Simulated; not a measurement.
This input was run:

```
crystal:
  lattice:
    - [4.50129754, 0.0, 0.0]
    - [0.0, 4.50129754, 0.0]
    - [0.0, 0.0, 7.42993678]
  atoms:
    - { symbol: Ba, position: [0.25, 0.25, 0.1911] }
    - { symbol: Ba, position: [0.75, 0.75, 0.8089] }
    - { symbol: Br, position: [0.25, 0.25, 0.6497] }
    - { symbol: Br, position: [0.75, 0.75, 0.3503] }
    - { symbol: F, position: [0.75, 0.25, 0.0] }
    - { symbol: F, position: [0.25, 0.75, 0.0] }
  symmetry: { tolerance: 0.0003 }
kpoints:
  mp_grid: { grid: [6, 6, 4], shift: [0, 0, 0] }
  band_path:
    path:
      - [0.0, 0.0, 0.0]
      - [0.0, 0.5, 0.0]
      - [0.5, 0.5, 0.0]
      - [0.0, 0.0, 0.0]
      - [0.0, 0.0, 0.5]
      - [0.0, 0.5, 0.5]
      - [0.5, 0.5, 0.5]
      - [0.0, 0.0, 0.5]
      - [0.0, 0.5, 0.0]
      - [0.0, 0.5, 0.5]
      - [0.5, 0.5, 0.0]
    npoints: 6
magnetization:
  spin_polarized: false
scf:
  occupations: { method: fermi_dirac, width: 0.0495 }
  lower_state_search: "off"
  max_iter: 200
hamiltonian:
  pseudopotentials: { kind: paw }
  xc: r2scan
basis:
  ecutwfc: 500
  fft_grid_basis: typed
output:
  forces: true
  stress: true
  eigenvalues: true
  bader: true
  populations: true
  elf: true
  write_potential: true
  volumetric_format: npy
  dos:
    e_range: [-12, 8]
    de: 0.05
    projected: { site_lists: { Ba: [Ba], Br: [Br], F: [F] } }
checkpoint:
  read: saved_state
```

What does the calculation give for the electronic structure? The path is Γ–X–M–Γ–Z–R–A–Z–X–R–M.

The bands leave a gap. The gap along this path is 5.38 eV and direct: both edges lie at Γ. Two bands meet at the valence-band top at Γ: it is doubly degenerate (spin aside). The next level lies only 0.04 eV lower. The direct gaps are 7.26 eV at M, 6.86 eV at X and 7.05 eV at R.

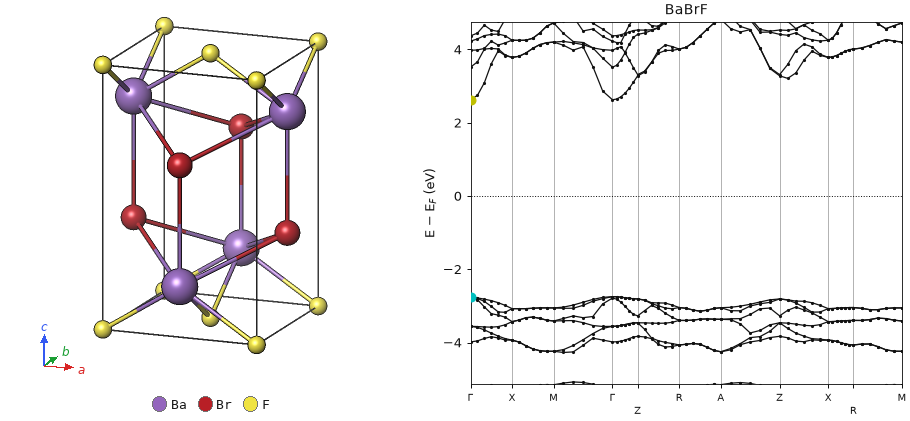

Band structure, beside the structure. Energies are counted from the Fermi level. The path runs straight from each named point to the next. The path has few k points, so lines between them are rough.

The run behind this (6 atoms in its input) took 53 s on one thread (processor not recorded). The program was a development build.
